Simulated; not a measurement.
SnO

```xyz
8
Lattice="2.6905 -2.6905 0.0000 2.6905 2.6905 0.0000 0.0000 0.0000 9.4948" Properties=species:S:1:pos:R:3 pbc="T T T"
Sn    1.3452   -1.3452    5.7997
Sn    4.0357    1.3365    1.2523
Sn    1.3452    1.3365    8.2425
Sn    1.3452    1.3452    3.6951
O     2.6905   -0.0085    0.0000
O     2.6905   -0.0001    4.7474
O     2.6905    2.6820    0.0000
O     2.6905    2.6904    4.7474
```

Space group Aem2; not relaxed (largest force 1.8 eV/Å).

Computed with DFT PBEsol, scalar-relativistic, plane waves, PAW.

The density is the valence pseudo-density of a PAW calculation; it isn't the true density close to the nuclei.

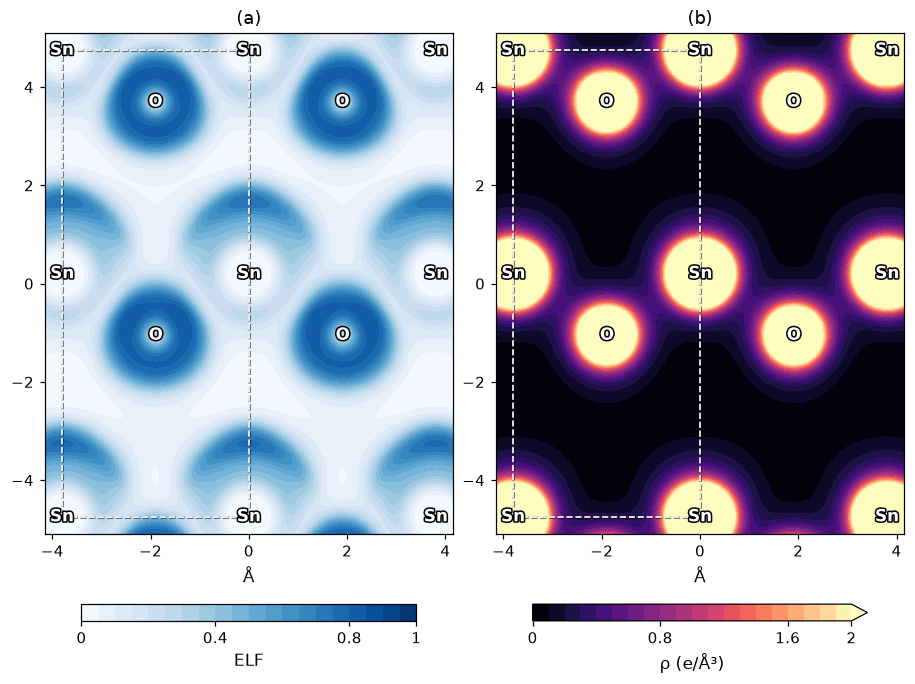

Figure 1. (a) electron localisation function; (b) valence charge density (pseudo) on the (010) plane of the standardised cell.

**Interpret the plot.**

Atoms in the plane: Sn and O.
Sn–O (2.17 Å): ρ at the midpoint is about 0.52 e/Å³; the ELF peaks at about 0.85 in the valence shell of O, 0.6 Å from its nucleus, and is about 0.20 at the midpoint: no localised pair shows between them.
Sn–O (2.28 Å): ρ is about 0.43 e/Å³ halfway; the ELF peaks at about 0.85 in the valence shell of O, 0.6 Å from its nucleus, and is about 0.20 at the midpoint (no localised pair shows between them).
Between the atoms the lowest density in this plane is 0.02 e/Å³.

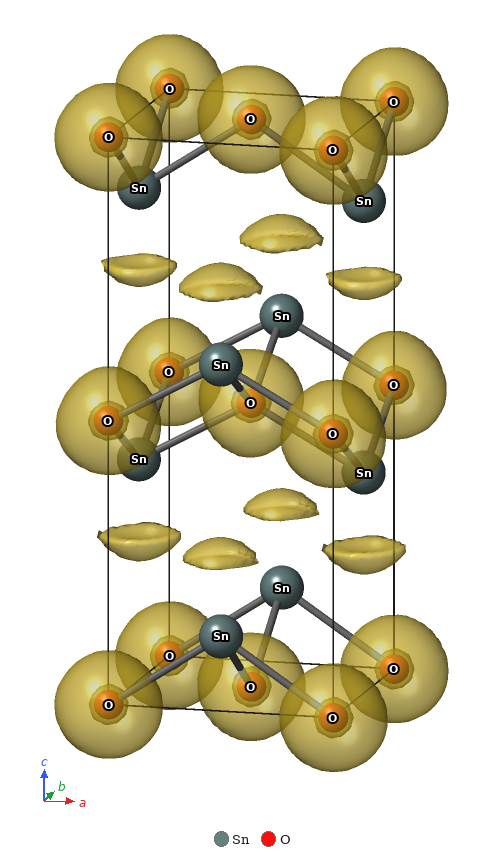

Figure 2. Isosurface of the ELF at 0.65 (yellow), seen slightly off an axis. Only the valence region is drawn (cores and ρ < 0.01 e/Å³ removed). Sticks mark near contacts.

**Identify the bonds, lone pairs and shells in this picture.**

The surface consists of four lobes on Sn, pointing away from the bonds (lone pairs) and four regions wrapped around O (the valence shell of each), counted in one cell of 8 atoms. Regions shared between cells count once.

**Metal or insulator at this level of theory?**

It has no gap at the Fermi level in this calculation.

The PBEsol single point behind this (8 atoms in its input) took 58 s of wall time on 2 threads of Intel Xeon at 2.5 GHz (Skylake/Cascade Lake), with a peak memory of 0.68 GiB. Command: `dft run input.yaml --threads 2 --pin off --max-ram 5120MiB --backend cpu --events-out ev --progress --plain --runs-dir out`. The host was shared, and the program was a development build.
